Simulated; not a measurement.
# LaNiC2 (Amm2): further runs, part 2 of 2

**3. Single point, PBEsol, collinear spin, ferromagnetic start**

Contents of input.yaml:

```yaml
crystal:
  lattice:
    - [3.99680262, 0.0, 0.0]
    - [0.0, 2.26940313, 3.0597332]
    - [0.0, -2.26940313, 3.0597332]
  atoms:
    - { symbol: La, position: [0.0, 0.00053969, 0.00053969] }
    - { symbol: Ni, position: [0.5, 0.61157844, 0.61157844], spin: 1.0 }
    - { symbol: C, position: [0.5, 0.15180245, 0.45107842] }
    - { symbol: C, position: [0.5, 0.45107842, 0.15180245] }
hamiltonian:
  xc: pbesol
  pseudopotentials: { kind: paw }
magnetization:
  spin_polarized: true
kpoints:
  mp_grid: { grid: [7, 7, 7] }
scf:
  occupations: { method: fermi_dirac, width: 0.05 }
output:
  forces: true
  stress: true
  eigenvalues: true
  write_density: true
  write_potential: true
  elf: true
  volumetric_format: npy
```

Potentials or basis: built-in PAW.

Launch:

```bash
> dft run input.yaml --threads 2 --pin off --max-ram 5632MiB --backend cpu --events-out ev --progress --plain --runs-dir out
```

Standard output:

```text
Warning: RAYON_NUM_THREADS=2 ignored (pool sized by the plan → 2); use --threads N
Engine: dft, aarch64-unknown-linux-gnu
Pseudopotentials: kind: paw
Pseudopotential: La, paw, valence charge 11, recommended cutoff 420 eV (normal), La.paw
Pseudopotential: Ni, paw, valence charge 18, recommended cutoff 420 eV (normal), Ni.paw
Pseudopotential: C, paw, valence charge 4, recommended cutoff 420 eV (normal), C.paw
Functional definition: PBEsol
  exchange = pbesol_x
  correlation = pbesol_c
Crystal: 4 atoms, lattice volume = 55.506 Å³
Basis set: ecut = 420 eV, 1109 PW (Γ), exchange–correlation on 54×54×54 points (8 copies of the dense FFT grid, shifted against one another)
Bands: 23, of which v1, the nominal top of the filled ones, is band 19 counted from 1 (18 counted from 0)
Symmetry: 4 space group operations
Space group: Amm2 (ITA 38), of the structure as read, at distance tolerance 3.8e-5 Å
Magnetic group: BNS 38.187 (UNI 285), of the structure as read, at distance tolerance 3.8e-5 Å
k-points: 64 of 343 (time reversal used)
Non-local potential: La, projectors of the file, l = 0: 3, l = 1: 2, l = 2: 2, l = 3: 3
Non-local potential: Ni, projectors of the file, l = 0: 3, l = 1: 2, l = 2: 3, l = 3: 1
Non-local potential: C, projectors of the file, l = 0: 2, l = 1: 2, l = 2: 1
PAW form: soft (Blöchl's): semilocal exchange-correlation on the pseudo side does not see the compensation charge
[... 31 lines left out ...]
SCF converged after 15 iterations
Magnetization: 0.0000 μB (18.5000 up, 18.5000 down)
Absolute magnetization: 0.0000 μB (∫|ρ↑−ρ↓|, with the PAW one-centre terms)
Spin contamination: 0.0000 ħ² per cell (⟨S²⟩ above its minimum at these occupations)
Per-site moments (μB) at R_I (Å): [(-7.298824537322415e-8, 1.1554026693572625), (8.140769336392127e-7, 0.8123968862961206), (-2.6262738541929973e-8, 0.5603217040177236), (-2.626273848863922e-8, 0.5603217040177236)]
Free energy (F): -12460.779793 eV
Harris-Foulkes:  -12460.779793 eV  (|F-HF|=6.55e-11)
Internal energy: -12460.761955 eV  (E = F + TS)
E sigma→0 (E₀):  -12460.770874 eV
Entropy (-TS):   -0.017838 eV (-4.459 meV/atom)
Fermi energy:    13.638654 eV
--- Per-component energies (eV) ---
  E_band       = -349.970673
  E_kinetic    = 651.824863
  E_local      = -5274.757185  (includes V_loc(G=0)·N_el)
  E_nonlocal   = 785.724885
  E_hartree    = 2230.863711
  E_xc         = -318.946874
  E_vxc        = -376.180524  (∫ρ·V_xc dr)
  E_paw        = -7112.156538  (= ΣΔE_a)
  E_vpaw       = -598.309926  (= ΣTr[D̂ρ^β])
  E_aug_tail   = 0.000466  (compensation charges beyond the density's cutoff)
  E_ewald      = -3423.724282
  E_core_change = 0.408999  (= ΣΔE_core)
  E_smearing   = -0.017838  (= −TS)
  E_closure    = -0.000000  (closes the sum)
  Σ components = -12460.779793   (vs F -12460.779793, Δ=0.00e0)
--- Forces (eV/Å), atoms counted from 1 ---
  atom   1  La     0.00000000     0.00000000    -0.01380274
  atom   2  Ni     0.00000000     0.00000000     0.04416508
  atom   3  C      0.00000000    -0.23487836    -0.01518208
  atom   4  C      0.00000000     0.23487836    -0.01518208
  max |Σ_I F_I| component: 1.83e-6 eV/Å
--- Stress (GPa, compression-positive) ---
       -3.721329       0.000000       0.000000
        0.000000      -2.669112       0.000000
        0.000000       0.000000      -4.604853
  P = ⅓ Tr σ = -3.6651 GPa (-36.651 kbar)
--- Band table (eV; the first three rows and the last of 128) ---
  k-point 0 ↑: bands = ["-89.9076", "-50.5701", "-50.5605", "-50.2212", "-18.7848", "-2.5426", "-2.4171", "-2.3063", "-1.5135", "5.8001", "7.4167", "8.6610", "9.7866", "10.3844", "11.0463", "11.3857", "11.9351", "12.6415", "13.9311", "14.1310", "14.5451", "15.6489", "16.0391"]
  k-point 1 ↑: bands = ["-89.9076", "-50.5701", "-50.5605", "-50.2212", "-18.7713", "-2.7432", "-2.5163", "-2.2846", "-1.2788", "5.6240", "7.4984", "8.9012", "9.5410", "10.5416", "11.0858", "11.3869", "11.5634", "12.4322", "13.9330", "14.4999", "14.5868", "15.7160", "16.0425"]
  k-point 2 ↑: bands = ["-89.9076", "-50.5702", "-50.5606", "-50.2212", "-18.7408", "-3.2327", "-2.4560", "-2.2706", "-0.9416", "5.2743", "7.7586", "9.0482", "9.2356", "10.8002", "10.8923", "11.1356", "11.4496", "12.2784", "13.8587", "14.5381", "15.1368", "15.8240", "16.0430"]
  k-point 63 ↓: bands = ["-89.9075", "-50.5704", "-50.5610", "-50.2213", "-18.6246", "-3.0536", "-2.9439", "-2.6686", "-1.2326", "5.4517", "7.0766", "8.7687", "9.2431", "10.4129", "10.9595", "11.4690", "11.5710", "12.1069", "13.5645", "15.3080", "15.8329", "15.9025", "15.9293"]
```

rho_z.tsv:

```text
# z_ang	rho[e/angstrom^3]	rho_spin[e/angstrom^3]
# format = dft-planar-average/11
# lattice	3.996802620	0.000000000	0.000000000
# lattice	0.000000000	2.269403130	3.059733200
# lattice	0.000000000	-2.269403130	3.059733200
# sites	4
# site	57	0.000000000	0.000000000	0.003302615
# site	28	1.998401310	0.000000000	3.742533715
# site	6	1.998401310	-0.679177823	1.844654614
# site	6	1.998401310	0.679177823	1.844654614
0.000000	5.439769e-1	-2.504503e-8
0.141092	5.676209e-1	-2.104492e-8
0.282184	5.777505e-1	-1.900031e-8
0.423276	5.688595e-1	-1.800775e-8
0.564368	5.412814e-1	-1.637401e-8
0.705460	5.003841e-1	-1.397284e-8
[... 19 lines left out ...]
3.527299	4.816229e-1	-3.505068e-8
3.668391	5.137936e-1	-3.017810e-8
```

It took 34 s on 2 threads of Arm Neoverse N1, shared host; peak memory 0.49 GiB.

Results:

* Free energy: -12460.7798 eV
* Pressure: -3.7 GPa
* Largest force: 0.235 eV/Å
* Band gap on the k mesh: none (metal or under the smearing width)
* Net moment: 0.00 μB per cell
* Absolute moment: 0.00 μB per cell

Forces on the atoms (eV/Å):
```
La   0.000  0.000 -0.014
Ni   0.000  0.000  0.044
C    0.000 -0.235 -0.015
C    0.000  0.235 -0.015
```

Levels at points of the mesh, in eV from the Fermi level:
Spin up:
```csv
k point,band 14,band 15,band 16,band 17,band 18,band 19,band 20,band 21,band 22,band 23
"(0.00, 0.00, 0.00)",-3.25,-2.59,-2.25,-1.70,-1.00,0.29,0.49,0.91,2.01,2.40
```
Spin down:
| k point | band 16 | band 17 | band 18 | band 19 | band 20 | band 21 |
| --- | --- | --- | --- | --- | --- | --- |
| (0.00, 0.00, 0.00) | -2.25 | -1.70 | -1.00 | 0.29 | 0.49 | 0.91 |

The maps below are laid out on the conventional cell.

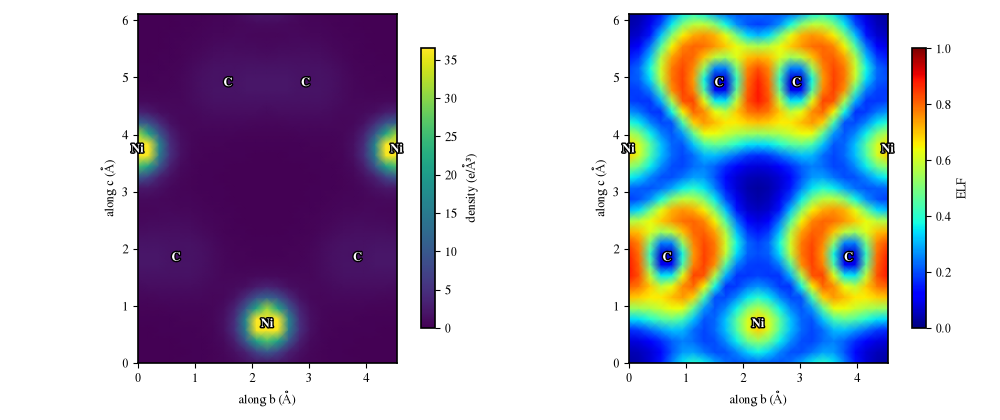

Density (left) and ELF (right) in the bc plane at x = 0.500 (fractional), which holds Ni and C. Only atoms in the plane are labelled; the density scale stops at 36.48 e/Å³. Both are smooth PAW fields of the valence electrons: close to the nuclei they are not physical.

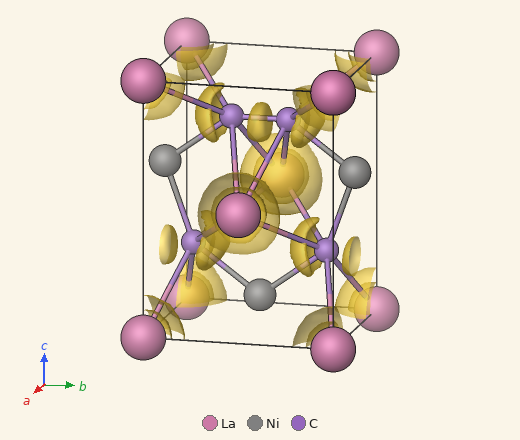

Surface of ELF = 0.78, just under the lower of the main maxima, in one cell; it is cut at the cell's faces.

ELF peaks at 0.88 on the C–C line, 0.7 Å from C; 0.84 beside C, off the lines to its neighbours, 0.6 Å from C.

Caveat: the PAW data sets come from PBE, with cores solved anew for the run's functional, which leaves a small shift of forces and pressure; the starting moments weren't kept.

**4. Single point, PBEsol, collinear spin, random start**

Edit input.yaml of step 3 so:

```diff
@@ -7,3 +7,3 @@
     - { symbol: La, position: [0.0, 0.00053969, 0.00053969] }
-    - { symbol: Ni, position: [0.5, 0.61157844, 0.61157844], spin: 1.0 }
+    - { symbol: Ni, position: [0.5, 0.61157844, 0.61157844], spin: 0.36 }
     - { symbol: C, position: [0.5, 0.15180245, 0.45107842] }
@@ -23,5 +23 @@
   eigenvalues: true
-  write_density: true
-  write_potential: true
-  elf: true
-  volumetric_format: npy
```

Potentials or basis: built-in PAW.

Launch:

```bash
> dft run input.yaml --threads 2 --pin off --max-ram 5632MiB --backend cpu --events-out ev --progress --plain --runs-dir out
```

Standard output:

```text
Warning: RAYON_NUM_THREADS=2 ignored (pool sized by the plan → 2); use --threads N
[... 7 set-up lines as earlier in the session ...]
[... 62 lines left out ...]
  E_aug_tail   = 0.000466  (compensation charges beyond the density's cutoff)
  E_ewald      = -3423.724282
  E_core_change = 0.408999  (= ΣΔE_core)
  E_smearing   = -0.017838  (= −TS)
  E_closure    = -0.000000  (closes the sum)
  Σ components = -12460.779793   (vs F -12460.779793, Δ=0.00e0)
--- Forces (eV/Å), atoms counted from 1 ---
  atom   1  La     0.00000000     0.00000000    -0.01380028
  atom   2  Ni     0.00000000     0.00000000     0.04416519
  atom   3  C      0.00000000    -0.23488139    -0.01518226
  atom   4  C      0.00000000     0.23488139    -0.01518226
  max |Σ_I F_I| component: 3.81e-7 eV/Å
--- Stress (GPa, compression-positive) ---
       -3.721375       0.000000       0.000000
        0.000000      -2.669083       0.000000
        0.000000       0.000000      -4.604843
  P = ⅓ Tr σ = -3.6651 GPa (-36.651 kbar)
--- Band table (eV; the first three rows and the last of 128) ---
  k-point 0 ↑: bands = ["-89.9076", "-50.5701", "-50.5605", "-50.2212", "-18.7848", "-2.5426", "-2.4171", "-2.3063", "-1.5135", "5.8001", "7.4167", "8.6609", "9.7866", "10.3844", "11.0463", "11.3857", "11.9351", "12.6415", "13.9311", "14.1310", "14.5451", "15.6489", "16.0391"]
  k-point 1 ↑: bands = ["-89.9076", "-50.5701", "-50.5605", "-50.2212", "-18.7713", "-2.7432", "-2.5163", "-2.2846", "-1.2788", "5.6240", "7.4984", "8.9012", "9.5410", "10.5416", "11.0858", "11.3869", "11.5634", "12.4322", "13.9330", "14.4999", "14.5868", "15.7160", "16.0425"]
  k-point 2 ↑: bands = ["-89.9076", "-50.5702", "-50.5606", "-50.2212", "-18.7408", "-3.2327", "-2.4560", "-2.2706", "-0.9416", "5.2743", "7.7586", "9.0482", "9.2356", "10.8002", "10.8923", "11.1356", "11.4496", "12.2784", "13.8587", "14.5381", "15.1368", "15.8240", "16.0430"]
  k-point 63 ↓: bands = ["-89.9075", "-50.5704", "-50.5610", "-50.2213", "-18.6246", "-3.0536", "-2.9439", "-2.6686", "-1.2326", "5.4517", "7.0766", "8.7687", "9.2431", "10.4129", "10.9595", "11.4690", "11.5710", "12.1069", "13.5645", "15.3080", "15.8329", "15.9025", "15.9293"]
```

It took 25 s on 2 threads of Arm Neoverse N1, shared host; peak memory 0.48 GiB.

What came out:

```yaml
Free_energy: -12460.7798 eV
Pressure: -3.7 GPa
Largest_force: 0.235 eV/Å
Band_gap_on_the_k_mesh: none (metal or under the smearing width)
Net_moment: 0.00 μB per cell
Absolute_moment: 0.00 μB per cell
```

Forces on the atoms (eV/Å):
```
La   0.000  0.000 -0.014
Ni   0.000  0.000  0.044
C    0.000 -0.235 -0.015
C    0.000  0.235 -0.015
```

Stress tensor (GPa, compression positive):
```
-3.72  0.00  0.00
 0.00 -2.67  0.00
 0.00  0.00 -4.60
```

Caveat: the PAW data sets come from PBE, with cores solved anew for the run's functional, which leaves a small shift of forces and pressure; the starting moments weren't kept. The run has no spin-orbit coupling, so splittings on La are missing.

**5. Single point, PBEsol, collinear spin, ferromagnetic start**

Edit input.yaml of step 4 so:

```diff
@@ -7,3 +7,3 @@
     - { symbol: La, position: [0.0, 0.00053969, 0.00053969] }
-    - { symbol: Ni, position: [0.5, 0.61157844, 0.61157844], spin: 0.36 }
+    - { symbol: Ni, position: [0.5, 0.61157844, 0.61157844], spin: 2.5 }
     - { symbol: C, position: [0.5, 0.15180245, 0.45107842] }
```

Launch:

```bash
> dft run input.yaml --threads 2 --pin off --max-ram 5632MiB --backend cpu --events-out ev --progress --plain --runs-dir out
```

Run time: 34 s. Hardware: 2 threads of Arm Neoverse N1, shared host; peak memory 0.49 GiB.

The run converged. Its results:

```yaml
Free_energy: -12460.7798 eV
Pressure: -3.7 GPa
Largest_force: 0.235 eV/Å
Band_gap_on_the_k_mesh: none (metal or under the smearing width)
Net_moment: 0.00 μB per cell
Absolute_moment: 0.00 μB per cell
```

Forces in eV/Å, atoms in the order of the input:
```
La   0.000  0.000 -0.014
Ni   0.000  0.000  0.044
C    0.000 -0.235 -0.015
C    0.000  0.235 -0.015
```

Stress tensor (GPa, compression positive):
```
-3.72  0.00  0.00
 0.00 -2.67  0.00
 0.00  0.00 -4.60
```

Levels at points of the mesh, in eV from the Fermi level:
Spin up:
| k point | band 16 | band 17 | band 18 | band 19 | band 20 | band 21 |
| --- | --- | --- | --- | --- | --- | --- |
| (0.00, 0.00, 0.00) | -2.25 | -1.70 | -1.00 | 0.29 | 0.49 | 0.91 |
Spin down:
```
           k point  band 16  band 17  band 18  band 19  band 20  band 21
(0.00, 0.00, 0.00)    -2.25    -1.70    -1.00     0.29     0.49     0.91
```

Caveat: the starting moments collapsed, and a magnetic state may lie lower; the PAW data sets come from PBE, with cores solved anew for the run's functional, which leaves a small shift of forces and pressure; the starting moments weren't kept.

**6. Summary**

```tsv
spin	gap on the mesh (eV)	pressure (GPa)	moment (μB)	largest force (eV/Å)
off	none	-3.7	-	0.24
collinear, ferromagnetic start	none	-3.7	0.00	0.24
collinear, random start	none	-3.7	0.00	0.24
```

Alike in all rows: task single point; level PBEsol; potentials or basis built-in PAW; cell as given; k mesh 7 × 7 × 7; cutoff (eV) 420; smearing fermi-dirac 0.05 eV.

Every run on the cell as given and a fine mesh finds a metal.

Caveats: the PAW data sets come from PBE, with cores solved anew for the run's functional, which leaves a small shift of forces and pressure; the starting moments weren't kept (some runs).

Absolute energies hang on the potentials; compare differences alone.
